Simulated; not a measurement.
**NbN: geometry relaxation (part 3 of 3)**

NbN (24 atoms in the cell); DFT PBE, scalar-relativistic, plane waves, PAW, no spin polarisation; cutoff 420 eV, 1×1×17 k-mesh, Gaussian smearing of 0.05 eV. The structure derives from an entry of the Crystallography Open Database. It belongs to a series of runs on one base structure; here: wire along [1 1 0], 24 atoms a period.

Geometry of the input (Å; fractional positions):
```
16.8000  0.0000  0.0000
0.0000  15.9000  0.0000
0.0000  0.0000  3.1265
Nb 0.5465  0.5695  0.5000
Nb 0.5465  0.2914  0.5000
N  0.4535  0.5695  0.0000
N  0.4535  0.2914  0.0000
Nb 0.2674  0.7086  0.0000
Nb 0.2674  0.4305  0.0000
Nb 0.6396  0.7086  0.0000
Nb 0.6396  0.4305  0.0000
N  0.3604  0.7086  0.5000
N  0.3604  0.4305  0.5000
N  0.7326  0.7086  0.5000
N  0.7326  0.4305  0.5000
Nb 0.4535  0.7086  0.0000
Nb 0.4535  0.4305  0.0000
N  0.5465  0.7086  0.5000
N  0.5465  0.4305  0.5000
Nb 0.3604  0.5695  0.5000
Nb 0.3604  0.2914  0.5000
Nb 0.7326  0.5695  0.5000
Nb 0.7326  0.2914  0.5000
N  0.2674  0.5695  0.0000
N  0.2674  0.2914  0.0000
N  0.6396  0.5695  0.0000
N  0.6396  0.2914  0.0000
```

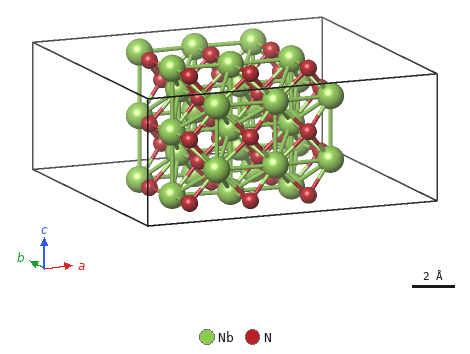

Figure 1. The geometry at step 12 of the log (ball-and-stick view of the 2 repeat of the cell, with the vacuum cut short, seen slightly off an axis).

Output, continued:
```
  k-point 8: bands = ["-52.3090", "-52.3090", "-52.1533", "-52.1533", "-52.1277", "-52.1275", "-52.0365", "-52.0347", "-51.8966", "-51.8965", "-51.6764", "-51.6764", "-29.0115", "-29.0070", "-28.8853", "-28.8771", "-28.8550", "-28.8460", "-28.8303", "-28.8262", "-28.7767", "-28.7603", "-28.5158", "-28.5138", "-28.4838", "-28.4776", "-28.4298", "-28.4262", "-28.3860", "-28.3802", "-28.2635", "-28.2435", "-28.2318", "-28.2135", "-28.1323", "-28.1186", "-28.0934", "-28.0858", "-28.0092", "-28.0073", "-27.9468", "-27.9414", "-27.8473", "-27.8471", "-27.7041", "-27.7037", "-27.6541", "-27.6539", "-12.8411", "-12.8320", "-11.9767", "-11.9434", "-11.5609", "-11.5594", "-11.0345", "-11.0296", "-10.7507", "-10.7458", "-9.8389", "-9.8385", "-4.2667", "-4.2507", "-3.5469", "-3.4791", "-3.0320", "-3.0275", "-2.8426", "-2.7555", "-2.5833", "-2.5548", "-2.2647", "-2.1720", "-2.0289", "-1.9665", "-1.6917", "-1.6472", "-1.6375", "-1.5968", "-1.4696", "-1.4635", "-1.3200", "-1.3173", "-1.1824", "-1.0562", "-0.8199", "-0.7753", "-0.7344", "-0.6572", "-0.5571", "-0.4980", "-0.2871", "-0.2858", "-0.1079", "0.1686", "0.6042", "0.6606", "0.8741", "1.1789", "1.6651", "1.7972", "2.0531", "2.2440", "2.8465", "2.9004", "3.7323", "3.8578", "3.9177", "3.9731", "4.2154", "4.2823", "4.7841", "4.8355", "4.9540", "4.9670", "5.1531", "5.2102", "5.2542", "5.4546", "5.7162", "5.7827", "5.7873", "5.8500", "5.9833", "5.9964", "5.9971", "6.0470", "6.1422", "6.2344", "6.2536", "6.2865", "6.3146", "6.4171"]
--- Relaxed structure (16 steps of the walk, 16 accepted, 1 SCFs on fresh bases) ---
  F+E_penalty+E_count = -59247.35787220 eV   max|allowed force component| = 4.944e-3 eV/Å   (the final SCF, on the basis selected at the relaxed cell)
  cell:  # Å, volume = 830.0174 Å³
    - [16.8, 6.486660750156707e-112, 0.0]
    - [6.139161067112599e-112, 15.9, 0.0]
    - [0.0, 0.0, 3.1072828942229656]
  atoms:
    - { symbol: Nb, position: [0.5452384670298484, 0.5782597913043611, 0.49999999999999994] }
    - { symbol: Nb, position: [0.5444734660506403, 0.29774964160495326, 0.49999999999999994] }
    - { symbol: N, position: [0.4548409627437097, 0.5704367418899243, 0.0] }
    - { symbol: N, position: [0.45827564598138704, 0.2745894301531669, 0.0] }
    - { symbol: Nb, position: [0.280960857556525, 0.6902920427048128, 0.0] }
    - { symbol: Nb, position: [0.28155303158631867, 0.43579379324072, 0.0] }
    - { symbol: Nb, position: [0.6338500761396424, 0.696553751606547, 0.0] }
    - { symbol: Nb, position: [0.6440814725448941, 0.42490893027757837, 0.0] }
    - { symbol: N, position: [0.36075600402791214, 0.721042367558275, 0.49999999999999994] }
    - { symbol: N, position: [0.362378895622676, 0.4362314749857616, 0.49999999999999994] }
    - { symbol: N, position: [0.7162666240612688, 0.6922111782542263, 0.49999999999999994] }
    - { symbol: N, position: [0.7371678921248452, 0.4332413289528713, 0.49999999999999994] }
    - { symbol: Nb, position: [0.4555265339493598, 0.7022503583950463, 0.0] }
    - { symbol: Nb, position: [0.4547615329701518, 0.42174020869563894, 0.0] }
    - { symbol: N, position: [0.5417243540186133, 0.7254105698468334, 0.49999999999999994] }
    - { symbol: N, position: [0.5451590372562901, 0.42956325811007556, 0.49999999999999994] }
    - { symbol: Nb, position: [0.35591852745510577, 0.5750910697224217, 0.49999999999999994] }
    - { symbol: Nb, position: [0.3661499238603575, 0.3034462483934531, 0.49999999999999994] }
    - { symbol: Nb, position: [0.7184469684136814, 0.5642062067592801, 0.49999999999999994] }
    - { symbol: Nb, position: [0.7190391424434749, 0.3097079572951874, 0.49999999999999994] }
    - { symbol: N, position: [0.2628321078751548, 0.5667586710471285, 0.0] }
    - { symbol: N, position: [0.28373337593873094, 0.30778882174577377, 0.0] }
    - { symbol: N, position: [0.6376211043773241, 0.5637685250142384, 0.0] }
    - { symbol: N, position: [0.6392439959720878, 0.27895763244172517, 0.0] }
--- Löwdin populations: 24 sites ---
  site symbol       q [e]
     0     Nb     12.4252
     1     Nb     12.2275
     2      N      5.6250
     3      N      5.6536
     4     Nb     12.4494
     5     Nb     12.2817
     6     Nb     12.1367
     7     Nb     12.3802
     8      N      5.6235
     9      N      5.4821
    10      N      5.6210
    11      N      5.5937
    12     Nb     12.2275
    13     Nb     12.4252
    14      N      5.6536
    15      N      5.6250
    16     Nb     12.3802
    17     Nb     12.1367
    18     Nb     12.2817
    19     Nb     12.4494
    20      N      5.5937
    21      N      5.6210
    22      N      5.4821
    23      N      5.6235
  spilling = 0.004633 (of n_electrons = 216.000000)
```

Trajectory as extended XYZ (Å, eV, eV/Å), 4 of the 17 frames kept, from step=1 to step=17:
```
24
Lattice="16.8000 0.0000 0.0000 0.0000 15.9000 0.0000 0.0000 0.0000 3.1265" Properties=species:S:1:pos:R:3:forces:R:3 step=1 energy=-59241.46187 pressure_GPa=-6.20
Nb    9.1816    9.0554    1.5633   -0.1884   1.0416   0.0000
Nb    9.1816    4.6338    1.5633   -0.1015   2.3227   0.0000
N     7.6184    9.0554    0.0000    0.3052   1.0538   0.0000
N     7.6184    4.6338    0.0000    0.4403  -1.3591   0.0000
Nb    4.4919   11.2662    0.0000    2.8120  -3.7575   0.0000
Nb    4.4919    6.8446    0.0000    1.7556  -0.5197   0.0000
Nb   10.7449   11.2662    0.0000    2.0483  -2.3334   0.0000
Nb   10.7449    6.8446    0.0000    1.0368  -0.6063   0.0000
N     6.0551   11.2662    1.5633   -1.0001   1.3882   0.0000
N     6.0551    6.8446    1.5633   -0.9713  -1.0835   0.0000
N    12.3081   11.2662    1.5633   -2.6383  -1.8750   0.0000
N    12.3081    6.8446    1.5633    0.4148  -1.0383   0.0000
Nb    7.6184   11.2662    0.0000    0.1015  -2.3227   0.0000
Nb    7.6184    6.8446    0.0000    0.1884  -1.0416   0.0000
N     9.1816   11.2662    1.5633   -0.4403   1.3591   0.0000
N     9.1816    6.8446    1.5633   -0.3052  -1.0538   0.0000
Nb    6.0551    9.0554    1.5633   -1.0368   0.6063   0.0000
Nb    6.0551    4.6338    1.5633   -2.0483   2.3334   0.0000
Nb   12.3081    9.0554    1.5633   -1.7556   0.5197   0.0000
Nb   12.3081    4.6338    1.5633   -2.8120   3.7575   0.0000
N     4.4919    9.0554    0.0000   -0.4148   1.0383   0.0000
N     4.4919    4.6338    0.0000    2.6383   1.8750   0.0000
N    10.7449    9.0554    0.0000    0.9713   1.0835   0.0000
N    10.7449    4.6338    0.0000    1.0001  -1.3882   0.0000
24
Lattice="16.8000 0.0000 0.0000 0.0000 15.9000 0.0000 0.0000 0.0000 3.0945" Properties=species:S:1:pos:R:3:forces:R:3 step=6 energy=-59247.34038 pressure_GPa=0.06
Nb    9.1539    9.1880    1.5473   -0.0916   0.0255   0.0000
Nb    9.1477    4.7371    1.5473   -0.1604   0.0506   0.0000
N     7.6223    9.0758    0.0000    0.0434  -0.0561   0.0000
N     7.6824    4.3753    0.0000    0.0501   0.0002   0.0000
Nb    4.7137   10.9671    0.0000   -0.1479   0.0145   0.0000
Nb    4.7047    6.9711    0.0000   -0.1226  -0.0395   0.0000
Nb   10.6949   11.0771    0.0000   -0.0983  -0.0687   0.0000
Nb   10.8254    6.7919    0.0000    0.0681  -0.0999   0.0000
N     6.0579   11.4341    1.5473    0.0412   0.0181   0.0000
N     6.0861    6.9189    1.5473    0.0724  -0.0524   0.0000
N    12.0297   11.0274    1.5473    0.0490   0.0131   0.0000
N    12.4332    6.8854    1.5473   -0.1797   0.0149   0.0000
Nb    7.6523   11.1629    0.0000    0.1604  -0.0506   0.0000
Nb    7.6461    6.7120    0.0000    0.0916  -0.0255   0.0000
N     9.1176   11.5247    1.5473   -0.0501  -0.0002   0.0000
N     9.1777    6.8242    1.5473   -0.0434   0.0561   0.0000
Nb    5.9746    9.1082    1.5473   -0.0681   0.0999   0.0000
Nb    6.1051    4.8229    1.5473    0.0983   0.0687   0.0000
Nb   12.0953    8.9289    1.5473    0.1226   0.0395   0.0000
Nb   12.0863    4.9329    1.5473    0.1479  -0.0145   0.0000
N     4.3668    9.0146    0.0000    0.1797  -0.0149   0.0000
N     4.7703    4.8726    0.0000   -0.0490  -0.0131   0.0000
N    10.7139    8.9811    0.0000   -0.0724   0.0524   0.0000
N    10.7421    4.4659    0.0000   -0.0412  -0.0181   0.0000
24
Lattice="16.8000 0.0000 0.0000 0.0000 15.9000 0.0000 0.0000 0.0000 3.1036" Properties=species:S:1:pos:R:3:forces:R:3 step=12 energy=-59247.36145 pressure_GPa=0.03
Nb    9.1565    9.1972    1.5518    0.0010  -0.0035   0.0000
Nb    9.1385    4.7367    1.5518    0.0190  -0.0048   0.0000
N     7.6383    9.0627    0.0000    0.0063   0.0291   0.0000
N     7.6933    4.3580    0.0000   -0.0046   0.0275   0.0000
Nb    4.7214   10.9733    0.0000   -0.0095   0.0045   0.0000
Nb    4.7238    6.9385    0.0000   -0.0048  -0.0457   0.0000
Nb   10.6545   11.0782    0.0000    0.0243   0.0267   0.0000
Nb   10.8202    6.7644    0.0000   -0.0005   0.0071   0.0000
N     6.0650   11.4531    1.5518    0.0039   0.0142   0.0000
N     6.0896    6.9264    1.5518   -0.0063   0.0329   0.0000
N    12.0341   11.0078    1.5518   -0.0074  -0.0410   0.0000
N    12.3910    6.8865    1.5518    0.0006   0.0243   0.0000
Nb    7.6615   11.1633    0.0000   -0.0190   0.0048   0.0000
Nb    7.6435    6.7028    0.0000   -0.0010   0.0035   0.0000
N     9.1067   11.5420    1.5518    0.0046  -0.0275   0.0000
N     9.1617    6.8373    1.5518   -0.0063  -0.0291   0.0000
Nb    5.9798    9.1356    1.5518    0.0005  -0.0071   0.0000
Nb    6.1455    4.8218    1.5518   -0.0243  -0.0267   0.0000
Nb   12.0762    8.9615    1.5518    0.0048   0.0457   0.0000
Nb   12.0786    4.9267    1.5518    0.0095  -0.0045   0.0000
N     4.4090    9.0135    0.0000   -0.0006  -0.0243   0.0000
N     4.7659    4.8922    0.0000    0.0074   0.0410   0.0000
N    10.7104    8.9736    0.0000    0.0063  -0.0329   0.0000
N    10.7350    4.4469    0.0000   -0.0039  -0.0142   0.0000
24
Lattice="16.8000 0.0000 0.0000 0.0000 15.9000 0.0000 0.0000 0.0000 3.1073" Properties=species:S:1:pos:R:3:forces:R:3 step=17 energy=-59247.35787 pressure_GPa=-0.01
Nb    9.1600    9.1943    1.5536    0.0040   0.0012   0.0000
Nb    9.1472    4.7342    1.5536    0.0012  -0.0037   0.0000
N     7.6413    9.0699    0.0000   -0.0008  -0.0026   0.0000
N     7.6990    4.3660    0.0000   -0.0024   0.0004   0.0000
Nb    4.7201   10.9756    0.0000   -0.0011  -0.0025   0.0000
Nb    4.7301    6.9291    0.0000    0.0049   0.0004   0.0000
Nb   10.6487   11.0752    0.0000    0.0027  -0.0012   0.0000
Nb   10.8206    6.7561    0.0000    0.0011   0.0032   0.0000
N     6.0607   11.4646    1.5536    0.0000   0.0003   0.0000
N     6.0880    6.9361    1.5536   -0.0026  -0.0008   0.0000
N    12.0333   11.0062    1.5536   -0.0045  -0.0019   0.0000
N    12.3844    6.8885    1.5536   -0.0026  -0.0003   0.0000
Nb    7.6528   11.1658    0.0000   -0.0012   0.0037   0.0000
Nb    7.6400    6.7057    0.0000   -0.0040  -0.0012   0.0000
N     9.1010   11.5340    1.5536    0.0024  -0.0004   0.0000
N     9.1587    6.8301    1.5536    0.0008   0.0026   0.0000
Nb    5.9794    9.1439    1.5536   -0.0011  -0.0032   0.0000
Nb    6.1513    4.8248    1.5536   -0.0027   0.0012   0.0000
Nb   12.0699    8.9709    1.5536   -0.0049  -0.0004   0.0000
Nb   12.0799    4.9244    1.5536    0.0011   0.0025   0.0000
N     4.4156    9.0115    0.0000    0.0026   0.0003   0.0000
N     4.7667    4.8938    0.0000    0.0045   0.0019   0.0000
N    10.7120    8.9639    0.0000    0.0026   0.0008   0.0000
N    10.7393    4.4354    0.0000    0.0000  -0.0003   0.0000
```

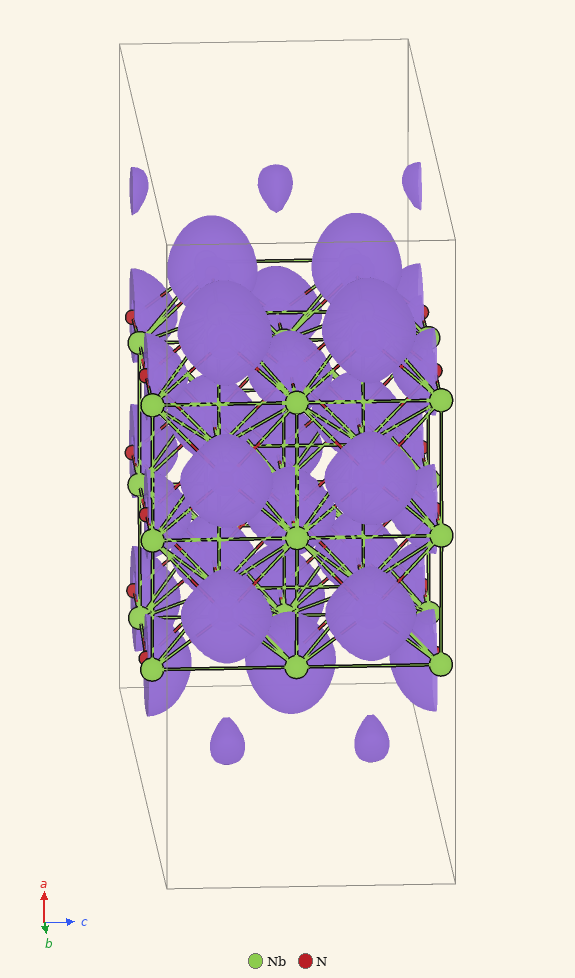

Figure 2. Isosurface of the electron localisation function at 0.6 (purple), seen from the side, at a tilt. Only the valence region is drawn (cores and ρ < 0.01 e/Å³ removed). Sticks mark near contacts. Values along some short contacts: Nb–N (1.99 Å): the ELF is about 0.30 at the midpoint (no shared pair; the contact is polar). Nb–Nb (2.71 Å): the ELF is about 0.30 at the midpoint (no localised pair between them). In a PAW calculation such maps are meaningful between the atoms, not at the nuclei.

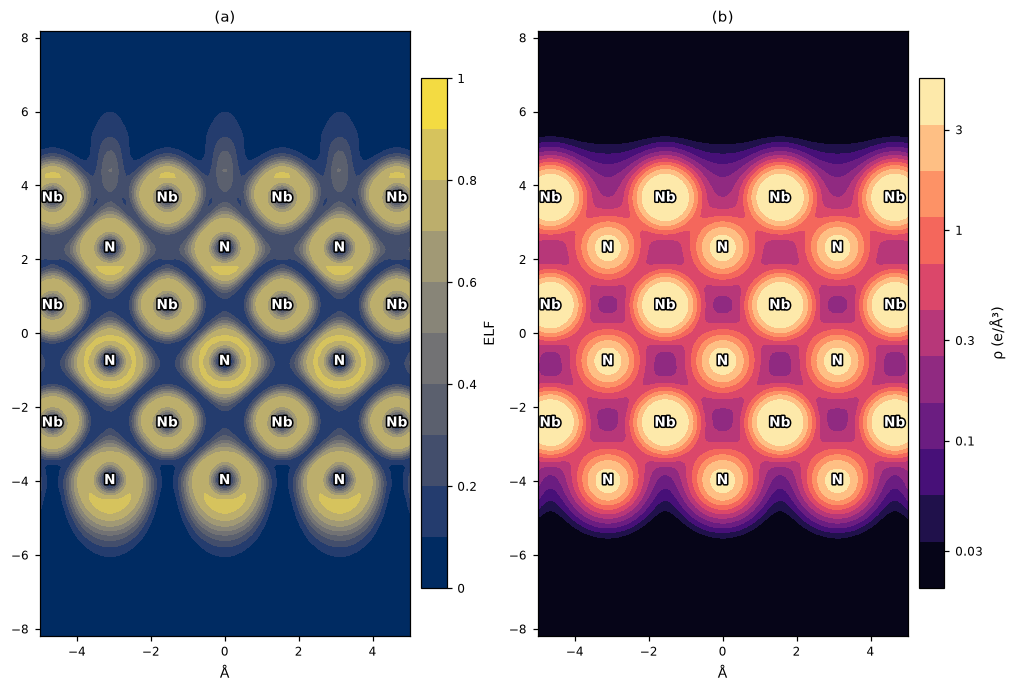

Figure 3. (a) electron localisation function; (b) valence charge density (pseudo) on the (010) plane of the calculation cell, a cut from vacuum to vacuum. Atoms in the plane: Nb and N. Nb–N (2.06 Å): ρ at the midpoint is about 0.79 e/Å³; the ELF peaks at about 0.80 in the valence shell of N, 0.6 Å from its nucleus, and drops to about 0.25 between the two atoms (a polar contact without a shared pair, in a metal). Nb–N (2.06 Å): ρ is about 0.79 e/Å³ halfway; the ELF peaks at about 0.80 in the valence shell of N, 0.6 Å from its nucleus, and drops to about 0.25 between the two atoms (a polar contact without a shared pair, in a metal). Nb–N (2.18 Å): the density is about 0.59 e/Å³ at the midpoint; the ELF is about 0.20 at the midpoint (a polar contact without a shared pair, in a metal). Nb–N (2.21 Å): ρ at the midpoint is about 0.52 e/Å³; the ELF peaks at about 0.80 in the valence shell of N, 0.6 Å from its nucleus, and drops to about 0.15 between the two atoms (a polar contact without a shared pair, in a metal). Nb–N (2.28 Å): ρ at the midpoint is about 0.46 e/Å³; the ELF is about 0.15 at the midpoint; a polar contact without a shared pair, in a metal. The density dies away to nearly zero in the vacuum. The strong features right at Nb lie inside the PAW spheres (semicore, d or f shells) and say nothing about bonding.

Results in brief:

```tsv
quantity	value
outcome	converged
electrons treated	216
free energy	−59247.3579 eV
Fermi energy	3.660 eV
gap on the k-point mesh	none (metallic)
final volume	830.02 Å³
largest force (length of the vector) at the end	0.005 eV/Å
wall time	4.6 min (CPU time 18 min)
peak memory	3 GiB
```

The program warns: the exchange-correlation potential is rough where the density is thin.

Hardware used: 4 threads of Intel Xeon 6975P-C (Granite Rapids). The host was shared with other jobs. The program was a development build.
